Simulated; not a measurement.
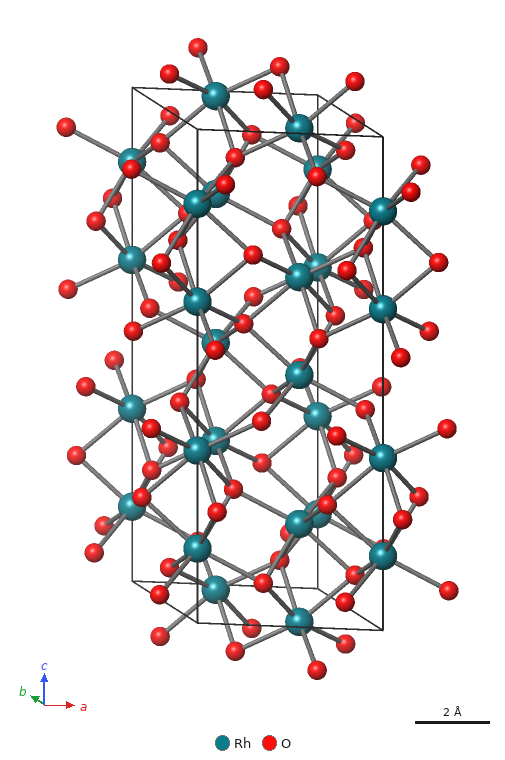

Ball-and-stick drawing of the structure, looking slightly off an axis. The conventional unit cell is outlined; an atom on or near a face, edge or corner is repeated at each equivalent position. Some neighbours outside the box are added.

Edges and angles: a = 5.143 Å, b = 5.143 Å, c = 13.887 Å, α = 90.00°, β = 90.00°, γ = 120.00°.

The composition is Rh2O3.

Q: What kind of lattice is this?

A: Rhombohedral (trigonal R) lattice; the crystal system is trigonal.

Q: Identify the space group.

A: R-3c (No. 167), with Rh on 12c and O on 18e.

Q: What structure family is shown?

A: Corundum.

Q: What lies around Rh?

A: Six O in a distorted octahedral arrangement at about 2.0 Å. Not all metal-metal contacts are counted.

Its origin is a structure listed in the Materials Project. Earlier steps of the study may have refined or changed the cell and positions. A calculation with the program used it as input.

At this level of theory the cell isn't at rest (compressed, at 5 GPa), so its distances can differ from those at equilibrium, the more so the softer the solid.

The PBE single point behind this (10 atoms in its input) took 69 s on one thread of AMD EPYC 7R43 (Zen 3), with a peak memory of 0.64 GiB. Command: `dft run input.yaml --threads 1 --pin off --max-ram 2560MiB --backend cpu --events-out ev --progress --plain --runs-dir out`. The host was shared, and the program was a development build.
